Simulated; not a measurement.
## Single-point calculation, with input and output: LaZr15O32 (charge −1) (part 3 of 3)

Continued. System: LaZr15O32 (defect cell, 48 atoms in the cell, total charge −1). Method: DFT PBE, scalar-relativistic, plane waves, PAW, spin-polarised; cutoff 420 eV, 2×2×2 k-mesh, Gaussian smearing of 0.05 eV, collinear spins. The structure derives from an entry of the Crystallography Open Database.

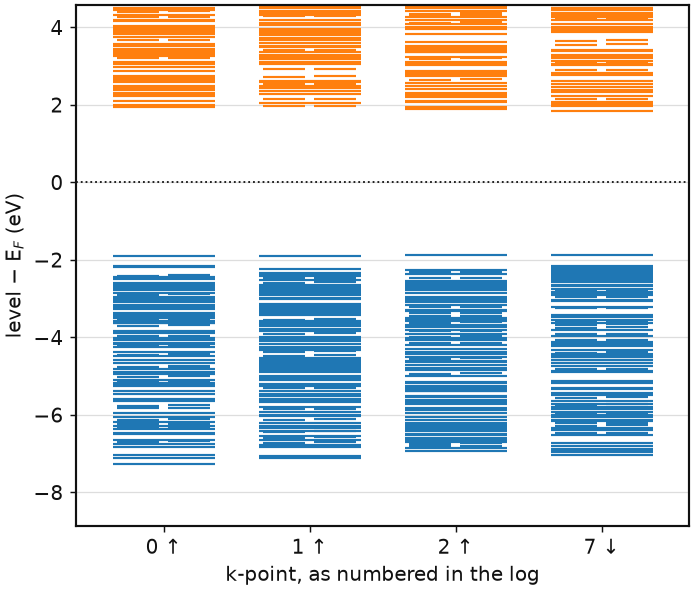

Figure 1. Kohn–Sham levels near the Fermi level (dotted) at the few k-points that the log prints; levels within 0.02 eV of each other stand side by side. Among these points the highest filled and lowest empty levels are 3.72 eV apart, which is the gap on the mesh.

Run time: the run behind this (48 atoms in its input) needed 5.3 min (wall time) on 4 threads of Arm Neoverse N1, with a peak memory of 3.6 GiB. The host was shared with other jobs. The program was a development build.
